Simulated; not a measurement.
# Band-structure calculation of GaSe (part 2 of 2)

The same run, continued: GaSe (Cm, 4 atoms in the cell); DFT, HSE06, plane waves, PAW, no spin polarisation; cutoff 420 eV, 6×6×6 k-mesh, fixed occupations. The structure derives from a Materials Project entry. The geometry comes from this level: r2scan-rvv10 (a point of a series of strains). It belongs to a series of runs on one base structure; here: uniaxial_x strain -1.6%.

Geometry of the input (Å; fractional positions):
```
1.8472  1.0842  8.0298
-1.8472  1.0842  8.0298
0.0000  -2.1685  8.0298
Ga 0.9504  0.9504  0.9473
Ga 0.0509  0.0509  0.0490
Se 0.2336  0.2336  0.2354
Se 0.4311  0.4311  0.4343
```

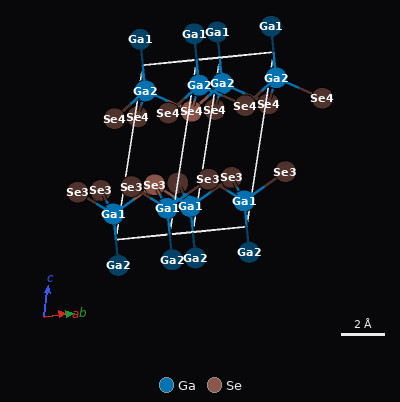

**Figure 1.** The structure (ball-and-stick view of the reduced cell, seen at an oblique angle; neighbours outside the cell are drawn fainter; atoms are numbered from 1 in the order of the input).

Output, continued
```
SCF iter   1: F=—  HF=-18510.622126 eV  |F-HF|=—  |Δ(HF+E_count)|=         —  Δρ=1.21e-2  dr2=6.62e-2  ethr=1.29e-6  ⟨swp⟩=7.1  Hψ=11584  notcnv=0
preconditioner: auto → none  [insulator: Δε(μ)=1.901 eV  Ē_g=16.894 eV  n_scr=30 (ndim 8)  ℏωp=23.3 eV  f_vac=0.096]
SCF iter   2: F=—  HF=-18510.586176 eV  |F-HF|=—  |Δ(HF+E_count)|=   3.60e-2  Δρ=2.87e-3  dr2=1.80e-2  ethr=1.29e-6  ⟨swp⟩=4.2  Hψ=9739  notcnv=0
SCF iter   3: F=—  HF=-18510.584675 eV  |F-HF|=—  |Δ(HF+E_count)|=   1.50e-3  Δρ=2.03e-3  dr2=8.98e-3  ethr=1.29e-6  ⟨swp⟩=5.0  Hψ=8875  notcnv=0
SCF iter   4: F=—  HF=-18510.603445 eV  |F-HF|=—  |Δ(HF+E_count)|=   1.88e-2  Δρ=2.56e-3  dr2=2.43e-3  ethr=1.29e-6  ⟨swp⟩=4.0  Hψ=8925  notcnv=0
SCF iter   5: F=—  HF=-18510.602913 eV  |F-HF|=—  |Δ(HF+E_count)|=   5.33e-4  Δρ=1.26e-3  dr2=7.82e-4  ethr=1.29e-6  ⟨swp⟩=3.0  Hψ=6138  notcnv=0
iter 6 solved again at ethr=4.15e-8 eV; its pass at ethr=1.09e-6 eV (dr2=2.41e-5 eV) is discarded
SCF iter   6: F=—  HF=-18510.602676 eV  |F-HF|=—  |Δ(HF+E_count)|=   2.37e-4  Δρ=2.56e-4  dr2=7.46e-5  ethr=4.15e-8  ⟨swp⟩=3.1  Hψ=11237  notcnv=0
SCF iter   7: F=—  HF=-18510.603114 eV  |F-HF|=—  |Δ(HF+E_count)|=   4.39e-4  Δρ=1.92e-4  dr2=1.16e-4  ethr=4.15e-8  ⟨swp⟩=4.6  Hψ=7737  notcnv=0
SCF iter   8: F=-18510.603085 eV  HF=-18510.603086 eV  |F-HF|=9.25e-7  |Δ(HF+E_count)|=   2.81e-5  Δρ=2.28e-5  dr2=2.43e-6  ethr=4.15e-8  ⟨swp⟩=4.0  Hψ=6814  notcnv=0
SCF 2 stopped early in 8 iterations: F = -18510.603085 eV  dr2 = 2.43e-6
  Residual-converged pass: ⟨swp⟩=4.0  Hψ=7456  notcnv=0  max |occ|·‖R‖ = 6.0e-6 eV (tolerance 6.7e-6 eV)  dr2=2.39e-6  dr2_onsite=2.13e-7  max |Δocc| = 0.0e0
  greatest PAW one-centre occupation: 1.000 electrons in one spin orbital (limit 2), on the Se atom at site 3 (counted from 0), in its partial waves of l = 2
hybrid outer 1: dexx = +2.128e-2 eV, tail = 1.40e-4 eV
Exchange kernel: α = 0.2500, screened, ω = 0.2079 Å⁻¹, Wigner–Seitz truncation, v(0) = 1046.5222 eV·Å³, q-mesh 6×6×6, nearest image of the exchange supercell L = 22.17 Å, pair-density grid 24×54×24, without the augmentation charges, whose exchange is taken in its separable form by FFT convolution over the k-point mesh (the finest that the files' search goes to), smooth part of the exact exchange by density-matrix convolution
Frozen-core exchange: fock
SCF iter   1: F=—  HF=-18510.603086 eV  |F-HF|=—  |Δ(HF+E_count)|=         —  Δρ=7.66e-5  dr2=1.20e-5  ethr=1.21e-6  ⟨swp⟩=3.1  Hψ=5318  notcnv=0
preconditioner: auto → none  [insulator: Δε(μ)=1.904 eV  Ē_g=16.738 eV  n_scr=30 (ndim 8)  ℏωp=23.3 eV  f_vac=0.098]
SCF iter   2: F=—  HF=-18510.603086 eV  |F-HF|=—  |Δ(HF+E_count)|=   6.39e-8  Δρ=2.90e-5  dr2=7.43e-7  ethr=1.87e-8  ⟨swp⟩=4.0  Hψ=7958  notcnv=0
SCF iter   3: F=—  HF=-18510.603088 eV  |F-HF|=—  |Δ(HF+E_count)|=   2.47e-6  Δρ=1.61e-5  dr2=2.12e-7  ethr=7.51e-10  ⟨swp⟩=4.1  Hψ=8460  notcnv=0
SCF iter   4: F=—  HF=-18510.603088 eV  |F-HF|=—  |Δ(HF+E_count)|=   6.97e-8  Δρ=1.98e-6  dr2=9.10e-9  ethr=3.29e-10  ⟨swp⟩=3.0  Hψ=5687  notcnv=0
SCF iter   5: F=—  HF=-18510.603088 eV  |F-HF|=—  |Δ(HF+E_count)|=   4.86e-8  Δρ=1.72e-6  dr2=2.56e-9  ethr=8.37e-12  ⟨swp⟩=4.6  Hψ=8515  notcnv=0  defer=4
SCF iter   6: F=-18510.603088 eV  HF=-18510.603088 eV  |F-HF|=4.15e-10  |Δ(HF+E_count)|=   2.80e-9  Δρ=6.05e-7  dr2=4.08e-10  ethr=4.04e-12  ⟨swp⟩=4.0  Hψ=7105  notcnv=0
SCF 3 converged in 6 iterations: F = -18510.603088 eV  dr2 = 4.08e-10
  Residual-converged pass: ⟨swp⟩=2.5  Hψ=4599  notcnv=0  max |occ|·‖R‖ = 6.3e-7 eV (tolerance 6.3e-7 eV)  dr2=4.08e-10  dr2_onsite=7.78e-10  max |Δocc| = 0.0e0
hybrid outer 2: dexx = +2.158e-6 eV, tail = 7.60e-8 eV, Δε = 2.78e-3 eV (about 9.82e-5 eV left of the loop's levels), ΔF = 4.22e-3 eV/Å (tail 1.11e-3)
Exchange kernel: α = 0.2500, screened, ω = 0.2079 Å⁻¹, Wigner–Seitz truncation, v(0) = 1046.5222 eV·Å³, q-mesh 6×6×6, nearest image of the exchange supercell L = 22.17 Å, pair-density grid 24×54×24, without the augmentation charges, whose exchange is taken in its separable form by FFT convolution over the k-point mesh (the finest that the files' search goes to), smooth part of the exact exchange by density-matrix convolution
Frozen-core exchange: fock
SCF iter   1: F=—  HF=-18510.603087 eV  |F-HF|=—  |Δ(HF+E_count)|=         —  Δρ=2.28e-6  dr2=3.10e-9  ethr=6.56e-10  ⟨swp⟩=3.6  Hψ=5432  notcnv=0
preconditioner: auto → none  [insulator: Δε(μ)=1.905 eV  Ē_g=16.738 eV  n_scr=30 (ndim 8)  ℏωp=23.3 eV  f_vac=0.098]
SCF iter   2: F=-18510.603087 eV  HF=-18510.603087 eV  |F-HF|=1.82e-10  |Δ(HF+E_count)|=  6.73e-10  Δρ=6.92e-7  dr2=4.06e-10  ethr=5.05e-12  ⟨swp⟩=4.0  Hψ=8841  notcnv=0
SCF 4 converged in 2 iterations: F = -18510.603087 eV  dr2 = 4.06e-10
  Residual-converged pass: ⟨swp⟩=2.0  Hψ=3323  notcnv=0  max |occ|·‖R‖ = 1.1e-6 eV (tolerance 1.2e-6 eV)  dr2=4.06e-10  dr2_onsite=5.67e-10  max |Δocc| = 0.0e0
hybrid outer 3: dexx = +1.062e-9 eV, tail = 1.97e-9 eV, Δε = 8.76e-5 eV (about 2.12e-5 eV left of the loop's levels), ΔF = 2.88e-4 eV/Å (tail 3.06e-4)
NSCF: frozen V_eff on 8 k-points
hybrid SCF converged: 3 outer / 16 inner (+4 warm-up), last move |dexx| = 1.06e-9 eV, tail = 1.97e-9 eV
Stability not checked: this state was not tested for a lower state beside it, because the functional holds exact exchange (a hybrid, or Hartree-Fock), whose exchange loop this test does not read (fock_operator; see scf.lower_state_search)
Free energy (F): -18510.603087 eV
Frozen-core exchange: fock
Harris-Foulkes:  -18510.603087 eV  (|F-HF|=1.82e-10)
Internal energy: -18510.603087 eV  (E = F + TS)
E sigma→0 (E₀):  -18510.603087 eV
Fermi energy:    7.072261 eV
--- Per-component energies (eV) ---
  E_band       = -1084.829178
  E_kinetic    = 466.104073
  E_local      = -9422.159986  (includes V_loc(G=0)·N_el)
  E_nonlocal   = -340.697886
  E_hartree    = 4541.129568
  E_xc         = -278.538900
  E_vxc        = -250.319196  (∫ρ·V_xc dr)
  E_exx        = -232.823675  (= α·E_x^exact, valence–valence)
  E_paw        = -7638.911779  (= ΣΔE_a)
  E_vpaw       = -154.365684  (= ΣTr[D̂ρ^β])
  E_aug_tail   = -0.001387  (compensation charges beyond the density's cutoff)
  E_ewald      = -5602.785647
  E_core_change = -1.917467  (= ΣΔE_core)
  E_smearing   = -0.000000  (= −TS)
  E_closure    = -0.000000  (closes the sum)
  Σ components = -18510.603087   (vs F -18510.603087, Δ=0.00e0)
--- Forces (eV/Å), atoms counted from 1 ---
  atom   1  Ga    -0.00000000     0.00130238    -0.10474633
  atom   2  Ga     0.00000000     0.00070250     0.10747829
  atom   3  Se     0.00000000    -0.00154563     0.03549399
  atom   4  Se    -0.00000000    -0.00045985    -0.03822333
  max |Σ_I F_I| component: 2.63e-6 eV/Å
--- Stress (GPa, compression-positive) ---
        2.931484       0.000000       0.000000
        0.000000       1.582224       0.043712
        0.000000       0.043712       1.794500
  P = ⅓ Tr σ = 2.1027 GPa (21.027 kbar)
--- Band table (eV; the first three rows and the last of 68) ---
  k-point 0: bands = ["-44.4048", "-44.4045", "-44.4045", "-44.4042", "-44.3683", "-44.3671", "-44.3644", "-44.3632", "-44.3510", "-44.3496", "-10.7024", "-10.5954", "-10.5924", "-10.5360", "-10.5333", "-10.5248", "-10.5236", "-10.3633", "-10.3618", "-10.3116", "-8.6206", "-8.1934", "-0.7413", "3.1645", "5.4009", "5.6236", "5.6596", "5.7543", "5.7854", "9.9979", "10.3468", "12.0515", "12.1722", "13.4285"]
  k-point 1: bands = ["-44.4046", "-44.4044", "-44.4043", "-44.4042", "-44.3683", "-44.3671", "-44.3644", "-44.3632", "-44.3509", "-44.3495", "-10.7015", "-10.6327", "-10.5888", "-10.5697", "-10.5277", "-10.5228", "-10.5190", "-10.3846", "-10.3652", "-10.2841", "-8.2999", "-7.9043", "-0.5191", "2.6291", "3.6702", "4.6002", "5.3009", "5.3842", "5.8163", "10.5539", "10.8136", "12.1430", "12.6426", "12.8871"]
  k-point 2: bands = ["-44.4044", "-44.4042", "-44.4041", "-44.4040", "-44.3684", "-44.3672", "-44.3644", "-44.3633", "-44.3508", "-44.3493", "-10.7235", "-10.6685", "-10.6295", "-10.5854", "-10.5361", "-10.5033", "-10.5017", "-10.4042", "-10.3692", "-10.2530", "-7.5287", "-7.2290", "-0.5904", "0.8248", "2.1924", "4.3946", "4.6133", "4.7019", "5.4828", "9.3364", "10.2097", "11.9183", "12.2829", "12.9907"]
  k-point 67: bands = ["-44.4048", "-44.4045", "-44.4045", "-44.4042", "-44.3682", "-44.3671", "-44.3644", "-44.3632", "-44.3510", "-44.3496", "-10.7025", "-10.5954", "-10.5925", "-10.5360", "-10.5333", "-10.5248", "-10.5236", "-10.3632", "-10.3618", "-10.3123", "-8.4203", "-8.4171", "-0.2886", "1.8978", "5.5207", "5.6528", "5.7688", "5.8941", "7.0723", "9.0966", "10.2971", "11.9853", "12.1084", "13.5248"]
```

File bands.tsv
```
# k_distance	band_0	band_1	band_2	band_3	band_4	band_5	band_6	band_7	band_8	band_9	band_10	band_11	band_12	band_13	band_14	band_15	band_16	band_17	band_18	band_19	band_20	band_21	band_22	band_23	band_24	band_25	band_26	band_27	band_28	band_29	band_30	band_31	band_32	band_33
# fermi_ev = 7.072261
# lock_threshold_ev = 1e-6
# [0, 0, 0] at k_distance = 0.000000
# [-0.5, -0.5, -0.5] at k_distance = 0.391243
# [-0.5, -0.1788215708, -0.8211784292] at k_distance = 1.470334
# [-0.1788215708, 0.1788215708, -0.5] at k_distance = 1.740737
# [0, 0, -0.5] at k_distance = 2.349006
# [0, 0.3394107854, -0.3394107854] at k_distance = 2.941076
# [-0.3394107854, 0, -0.6605892146] at k_distance = 3.204271
# [-0.5, 0, -0.5] at k_distance = 3.743817
# levels_relative_to = fermi_ev
# free_energy_ev = -18510.603087
# largest_residual_norms_ev = 1.994e-4 1.656e-4 1.626e-4 1.646e-4 1.545e-4 1.547e-4 1.283e-4 1.857e-4 1.109e-4 9.416e-5 7.664e-4 1.045e-3 1.140e-3 1.048e-3 9.963e-4 1.685e-3 1.076e-3 9.050e-4 1.018e-3 7.562e-4 2.687e-4 2.774e-4 4.715e-4 7.710e-4 8.151e-4 8.061e-4 9.135e-4 1.039e-3 9.037e-4 1.214e-3 1.026e-3 8.776e-4 1.203e-3 1.481e-3
0.000000	-51.477024	-51.476744	-51.476731	-51.476475	-51.440513	-51.439340	-51.436650	-51.435498	-51.423278	-51.421826	-17.774690	-17.667614	-17.664709	-17.608295	-17.605548	-17.597020	-17.595889	-17.435558	-17.434105	-17.383898	-15.692864	-15.265630	-7.813544	-3.907791	-1.671327	-1.448643	-1.412676	-1.317976	-1.286820	2.925599	3.274525	4.979198	5.099936	6.356275
0.391243	-51.477024	-51.476744	-51.476730	-51.476474	-51.440508	-51.439339	-51.436645	-51.435497	-51.423278	-51.421827	-17.774798	-17.667643	-17.664738	-17.608260	-17.605514	-17.597020	-17.595885	-17.435509	-17.434058	-17.384553	-15.492605	-15.489355	-7.360845	-5.174445	-1.551577	-1.419477	-1.303460	-1.178198	0.000000	2.024298	3.224790	4.912989	5.036099	6.452551
1.470334	-51.476609	-51.476330	-51.476191	-51.475934	-51.440638	-51.439472	-51.436781	-51.435635	-51.422843	-51.421394	-17.813104	-17.742961	-17.733247	-17.671952	-17.598373	-17.580474	-17.569806	-17.466105	-17.459157	-17.309327	-13.759723	-13.688411	-8.043418	-6.941029	-5.167676	-4.731428	-3.223993	-2.712654	-2.397280	2.319669	3.629862	4.743919	5.839274	7.432083
1.740737	-51.476656	-51.476376	-51.476145	-51.475889	-51.440629	-51.439462	-51.436795	-51.435651	-51.422836	-51.421388	-17.813322	-17.742952	-17.733538	-17.671965	-17.599291	-17.579593	-17.569614	-17.467167	-17.458152	-17.309183	-13.756002	-13.680204	-8.038137	-6.942225	-5.176057	-4.739169	-3.233863	-2.706773	-2.379348	2.311981	3.633604	4.739541	5.814517	7.395232
2.349006	-51.476612	-51.476356	-51.476318	-51.476038	-51.440694	-51.439525	-51.436689	-51.435533	-51.422934	-51.421484	-17.818645	-17.742038	-17.728099	-17.657428	-17.612547	-17.566219	-17.563179	-17.482749	-17.443595	-17.313093	-14.086757	-13.888550	-8.311573	-7.221133	-4.420947	-2.831677	-2.742430	-2.662797	-2.235080	2.025075	2.844200	4.653396	4.696770	5.906791
2.941076	-51.476632	-51.476352	-51.476168	-51.475911	-51.440634	-51.439467	-51.436789	-51.435644	-51.422840	-51.421391	-17.813325	-17.742978	-17.733434	-17.672060	-17.598669	-17.580186	-17.569721	-17.466272	-17.459020	-17.309200	-13.758104	-13.676441	-8.039484	-6.942181	-5.180691	-4.755528	-3.264847	-2.695017	-2.352426	2.343225	3.551518	4.831039	5.719975	7.435276
3.204271	-51.476632	-51.476352	-51.476168	-51.475911	-51.440634	-51.439467	-51.436789	-51.435644	-51.422840	-51.421391	-17.813325	-17.742978	-17.733434	-17.672060	-17.598669	-17.580186	-17.569721	-17.466272	-17.459020	-17.309200	-13.758104	-13.676441	-8.039484	-6.942181	-5.180691	-4.755528	-3.264847	-2.695017	-2.352426	2.343225	3.551518	4.831039	5.719975	7.435276
3.743817	-51.476931	-51.476651	-51.475975	-51.475716	-51.440589	-51.439421	-51.436812	-51.435670	-51.422859	-51.421411	-17.817225	-17.741958	-17.732298	-17.658704	-17.615925	-17.563343	-17.562041	-17.484360	-17.442599	-17.311909	-13.949314	-13.925489	-8.201294	-7.262496	-4.139225	-3.103768	-3.085169	-2.630265	-2.072913	1.939356	2.592531	4.239377	4.455524	5.320292
```

File v_z.tsv
```
# z_ang	v_es[eV]	v_tot[eV]
# format = dft-planar-average/11
# xc	hse06
# density_cutoff_ev	1680
# datasets	Ga=:simpson_from_first_knot:soft:fock:shift=0	Se=:simpson_from_first_knot:soft:fock:shift=0
# lattice	1.847159305	1.084239449	8.029782950
# lattice	-1.847159305	1.084239449	8.029782950
# lattice	0.000000000	-2.168478898	8.029782950
# sites	4
# site	31	0.000000000	0.006728138	22.870717294
# site	31	0.000000000	0.004123970	1.210002211
# site	34	0.000000000	-0.003789091	5.642175988
# site	34	0.000000000	-0.007063017	10.409959690
0.000000	3.668241e0	-4.445169e0
0.308053	3.286299e0	-5.036340e0
0.616106	3.134517e0	-5.348218e0
0.924159	3.168239e0	-5.427642e0
1.232213	3.280848e0	-5.378884e0
1.540266	3.432803e0	-5.237543e0
1.848319	3.679026e0	-4.941684e0
2.156372	4.044795e0	-4.477006e0
2.464425	4.498797e0	-3.895842e0
2.772478	4.972959e0	-3.264813e0
3.080531	5.402073e0	-2.645051e0
3.388584	5.819191e0	-2.013304e0
3.696638	6.299472e0	-1.299340e0
4.004691	6.847319e0	-4.975369e-1
4.312744	7.367172e0	2.841012e-1
4.620797	7.731994e0	8.872513e-1
4.928850	7.935458e0	1.290165e0
5.236903	8.063667e0	1.585328e0
5.544956	8.126962e0	1.769330e0
5.853009	8.064534e0	1.754578e0
6.161063	7.798152e0	1.445438e0
6.469116	7.293416e0	8.008431e-1
6.777169	6.651103e0	-5.569594e-2
7.085222	5.994577e0	-9.704556e-1
7.393275	5.386421e0	-1.870235e0
7.701328	4.812070e0	-2.750889e0
8.009381	4.220212e0	-3.635365e0
```

Summary

```csv
quantity,value
outcome,converged
space group (tolerance 0.01 Å),Cm (8)
electrons treated,58
free energy,−18510.6031 eV
Fermi energy,7.072 eV
gap on the k-point mesh,1.90 eV
pressure,2.10 GPa
largest force (length of the vector),0.107 eV/Å
hardware,"4 threads of Arm Neoverse V1, 24 GiB of memory available, shared host"
wall time,7 min (CPU time 26 min)
peak memory,3.9 GiB
```

Remarks

The program warns: the exchange loop's threshold is looser than advised for the stress; the SCF threshold is looser than advised for the printed stress.
